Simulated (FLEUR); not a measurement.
## A series of single points on TaTi

System: TaTi (2 atoms in the cell).
Method: Kohn-Sham DFT of a periodic cell, PBEsol, all-electron, no spin polarisation (FLEUR MaX-R8.1 (later development tree)).

The 7 runs differ only in the geometry, by an even scaling of the cell at fixed fractional positions. The structure derives from a Materials Project entry.

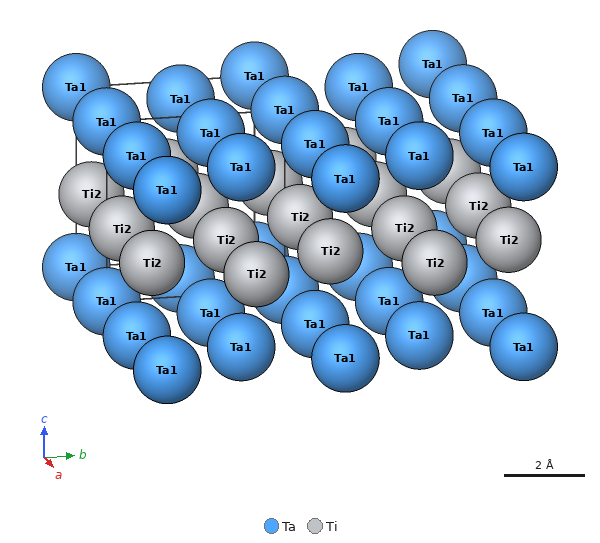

Figure 1. The structure of run 4 (spheres-only view of the cell 2 times as large as that of the calculation, set on its symmetry axes, repeated 3 × 2 × 1, seen slightly off an axis; atoms are numbered from 1 in the order of the input). An atom can appear more than once, as a periodic image.

**Input of run 4**
```
<?xml version="1.0" encoding="UTF-8" standalone="no"?>
<fleurInput fleurInputVersion="0.39">
   <comment>
      TaTi                                                                                                
   </comment>
   <calculationSetup>
      <cutoffs Kmax="4.1" Gmax="12.7" GmaxXC="12.7" numbands="0"/>
      <scfLoop itmax="60" minDistance="0.00001" maxIterBroyd="15" imix="Anderson" alpha="0.05" precondParam="0.0" spinf="2.0" sdNocoIR="T"/>
      <coreElectrons ctail="T" frcor="F" kcrel="0" coretail_lmax="0"/>
      <xcFunctional name="PBEs" relativisticCorrections="F"/>
      <magnetism jspins="1"/>
      <soc l_soc="F" theta="0.0" phi="0.0" spav="F"/>
      <expertModes spex="0" secvar="F"/>
      <geometryOptimization l_f="T" forcealpha="1.0" forcemix="BFGS" epsdisp="0.0005" epsforce="0.0002"/>
      <ldaU l_linMix="F" mixParam="0.05" spinf="1.0"/>
   </calculationSetup>
   <cell>
      <bzIntegration valenceElectrons="39.0" mode="hist" fermiSmearingEnergy="0.00183747">
         <kPointListSelection listName="default-1"/>
         <!-- k-points included here -->
         <xi:include xmlns:xi="http://www.w3.org/2001/XInclude" href="kpts.xml"> </xi:include>
      </bzIntegration>
      <!-- symmetry operations included here -->
      <xi:include xmlns:xi="http://www.w3.org/2001/XInclude" href="sym.xml"> </xi:include>
      <bulkLattice scale="1.0">
         <bravaisMatrix>
            <row-1>    3.0856878212713590    -4.3416318817814838     0.0000000000000000</row-1>
            <row-2>    3.0856878212713590     4.3416318817814838     0.0000000000000000</row-2>
            <row-3>    0.0000000000000000     0.0000000000000000     8.8517203564813745</row-3>
         </bravaisMatrix>
      </bulkLattice>
   </cell>
   <atomSpecies>
      <species name="Tantalum (Ta)" element="Ta" atomicNumber="73">
         <mtSphere radius="2.39" gridPoints="817" logIncrement="0.016"/>
         <atomicCutoffs lmax="10" lnonsphr="10"/>
         <electronConfig flipSpins="F">
            <coreConfig>(1s1/2) (2s1/2) (2p1/2) (2p3/2) (3s1/2) (3p1/2) (3p3/2) (4s1/2) (3d3/2) (3d5/2) (4p1/2) (4p3/2) (4d3/2) (4d5/2)</coreConfig>
            <valenceConfig>(5s1/2) (5p1/2) (5p3/2) (6s1/2) (4f5/2) (4f7/2) (5d3/2) (5d5/2)</valenceConfig>
            <stateOccupation state="(5d3/2)" spinUp="0.600000" spinDown="0.600000"/>
            <stateOccupation state="(5d5/2)" spinUp="0.900000" spinDown="0.900000"/>
         </electronConfig>
         <energyParameters s="6" p="6" d="5" f="4"/>
         <lo type="SCLO" l="0" n="5" eDeriv="0"/>
         <lo type="SCLO" l="1" n="5" eDeriv="0"/>
         <lo type="SCLO" l="2" n="5" eDeriv="2"/>
         <lo type="SCLO" l="3" n="4" eDeriv="2"/>
      </species>
      <species name="Titanium (Ti)" element="Ti" atomicNumber="22">
         <mtSphere radius="2.39" gridPoints="817" logIncrement="0.015"/>
         <atomicCutoffs lmax="10" lnonsphr="10"/>
         <electronConfig flipSpins="F">
            <coreConfig>(1s1/2) (2s1/2) (2p1/2) (2p3/2)</coreConfig>
            <valenceConfig>(3s1/2) (3p1/2) (3p3/2) (4s1/2) (3d3/2) (3d5/2)</valenceConfig>
            <stateOccupation state="(3d3/2)" spinUp="0.400000" spinDown="0.400000"/>
            <stateOccupation state="(3d5/2)" spinUp="0.600000" spinDown="0.600000"/>
         </electronConfig>
         <energyParameters s="4" p="4" d="3" f="4"/>
         <lo type="SCLO" l="0" n="3" eDeriv="0"/>
         <lo type="SCLO" l="1" n="3" eDeriv="0"/>
         <lo type="SCLO" l="1" n="3" eDeriv="1"/>
         <lo type="SCLO" l="2" n="3" eDeriv="2"/>
         <lo type="SCLO" l="3" n="4" eDeriv="2"/>
      </species>
   </atomSpecies>
   <atomGroups>
      <atomGroup species="Tantalum (Ta)">
         <relPos label="                   1">.0000000000 .0000000000 .0000000000</relPos>
         <force calculate="T" relaxXYZ="TTT"/>
      </atomGroup>
      <atomGroup species="Titanium (Ti)">
         <relPos label="                   2">1.000/2.000 1.000/2.000 1.000/2.000</relPos>
         <force calculate="T" relaxXYZ="TTT"/>
      </atomGroup>
   </atomGroups>
   <output dos="F" band="F" slice="F">
      <checks vchk="F" cdinf="F"/>
      <bandDOS minEnergy="-.5*Htr" maxEnergy="0.5*Htr" sigma="0.015" storeEVData="T"/>
      <vacuumDOS vacdos="F" integ="F" star="F" nstars="0" locx1="0.0" locy1="0.0" locx2="0.0" locy2="0.0" nstm="0" tworkf="0.0"/>
      <unfoldingBand unfoldBand="F" supercellX="1" supercellY="1" supercellZ="1"/>
      <plotting iplot="0" polar="F">
         <plot TwoD="T" vec1="  1.0  0.0  0.0" vec2="  0.0  1.0  0.0" vec3="  0.0  0.0  1.0" zero="  0.0  0.0  0.0" file="plot"/>
      </plotting>
      <chargeDensitySlicing numkpt="0" minEigenval="0.0" maxEigenval="0.0" nnne="0" pallst="F"/>
      <specialOutput eonly="F"/>
      <moessbauerParams electricFieldGradient="T" isomerShift="T" coreHyperfine="T" valenceHyperfine="T"/>
      <magneticCircularDichroism mcd="F" energyLo="-10.0" energyUp="0.0"/>
   </output>
  <!-- We include the file relax.xml here to enable relaxations (see documentation) -->
  <xi:include xmlns:xi="http://www.w3.org/2001/XInclude" href="relax.xml"> <xi:fallback/> </xi:include>
</fleurInput>
```

Command:
```bash
inpgen -f crystal.txt -profile fastHighL; fleur_MPI
```

Lattice vectors (Å) and fractional positions of run 4:
```
   1.632876   -2.297493    0.000000
   1.632876    2.297493    0.000000
   0.000000    0.000000    4.684129
Ta  0.000000  0.000000  0.000000
Ti  0.500000  0.500000  0.500000
```

Run 6 has the same physical settings and fractional positions; its lattice vectors (Å) are:
```
   1.654363   -2.327726    0.000000
   1.654363    2.327726    0.000000
   0.000000    0.000000    4.745769
```

**Results, with one run withheld**

| run | volume per atom (Å³) | free energy per atom, from the lowest run given (meV) |
| --- | --- | --- |
| 1 | 16.518 | 7.93 |
| 2 | 16.870 | 0.26 |
| 3 | 17.221 | 0.00 |
| 4 | 17.573 | 6.53 |
| 5 | 17.924 | 19.21 |
| 6 | 18.276 | ? |
| 7 | 18.627 | 61.13 |

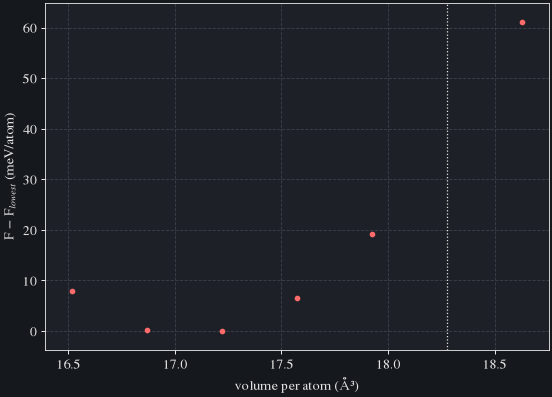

Figure 2. Free energy per atom of the runs given; the dotted line marks run 6.

What should run 6 give?

A cubic polynomial in V^(−2/3) (the Birch–Murnaghan form), fitted to the 6 runs given, misses them by under 0.01 meV per atom. With x = V^(−2/3) − 0.14874 Å⁻², it reads F = 3.145 − 3594.3 x + 8.3219e+05 x² − 1.8018e+06 x³ (meV per atom). At run 6 it gives 37.61 meV per atom, and the run itself gives 37.59. The fit has its minimum at 17.057 Å³ per atom, where V d²F/dV² gives 156 GPa. Cell shape and fractional positions are held, so this is the stiffness under even scaling; the relaxed bulk modulus wasn't computed.

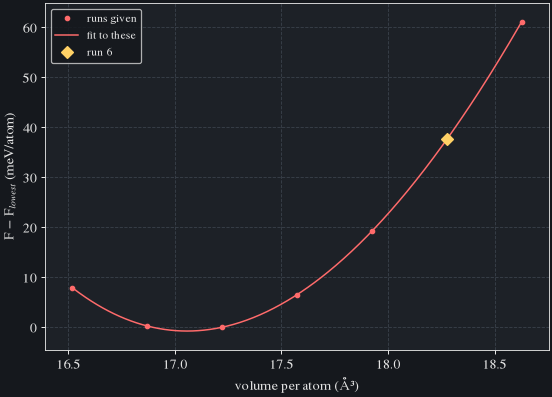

Figure 3. The fit and the withheld run.

**Output (run 6)**
```
Welcome to FLEUR        (www.flapw.de)
      MaX-Release 8.1          (www.max-centre.eu)

 ========== k-point set info ==========
 Selected k-point list: default-1
 k-point list type: mesh
 10 x 10 x 6
 Number of k points: 124

 ------------Calculation Setup---------------------------
 Number of MPI-tasks      :            1
 Number of PE/node        :            1
 Number of OMP-threads    :            1
 Most efficient MPI parallelization for:
           1           2           4          31          62         124
 Additional eigenvalue parallelization possible
 Number of basis functions:          370
 Approximate size of matrices (H+S) per k-point:         0.002 GB
 --------------------------------------------------------

 Iteration:     1   Distance:      10.32551802 me/bohr^3

 Iteration:     2   Distance:       9.22464992 me/bohr^3

 Iteration:     3   Distance:       4.96473017 me/bohr^3

 Iteration:     4   Distance:       3.67599086 me/bohr^3

 Iteration:     5   Distance:       8.09478635 me/bohr^3

 Iteration:     6   Distance:       2.64140821 me/bohr^3

 Iteration:     7   Distance:       1.77213639 me/bohr^3

 Iteration:     8   Distance:       0.29977076 me/bohr^3

 Iteration:     9   Distance:       0.17828489 me/bohr^3

 Iteration:    10   Distance:       0.06685330 me/bohr^3

 Iteration:    11   Distance:       0.01382616 me/bohr^3

 Iteration:    12   Distance:       0.01018383 me/bohr^3

 Iteration:    13   Distance:       0.00220234 me/bohr^3

 Iteration:    14   Distance:       0.00211780 me/bohr^3

 Iteration:    15   Distance:       0.00017845 me/bohr^3

 Iteration:    16   Distance:       0.00015395 me/bohr^3

 Iteration:    17   Distance:       0.00013593 me/bohr^3

 Iteration:    18   Distance:       0.00005332 me/bohr^3

 Iteration:    19   Distance:       0.00001604 me/bohr^3

 Iteration:    20   Distance:       0.00000601 me/bohr^3

 ********************************************************************
 Run finished successfully
 Stop message:
   all done
 ********************************************************************
```

Notes: Spin–orbit coupling is left out, which matters for Ta.

Wall-clock times with 2 atoms in the input: PBEsol equation of state (6 runs), 2.2 to 2.6 min each; PBEsol single point, 5.1 min. They ran on one thread of Arm Neoverse V2. The times give a sense of scale, and aren't a controlled comparison. The hosts were shared with other jobs.
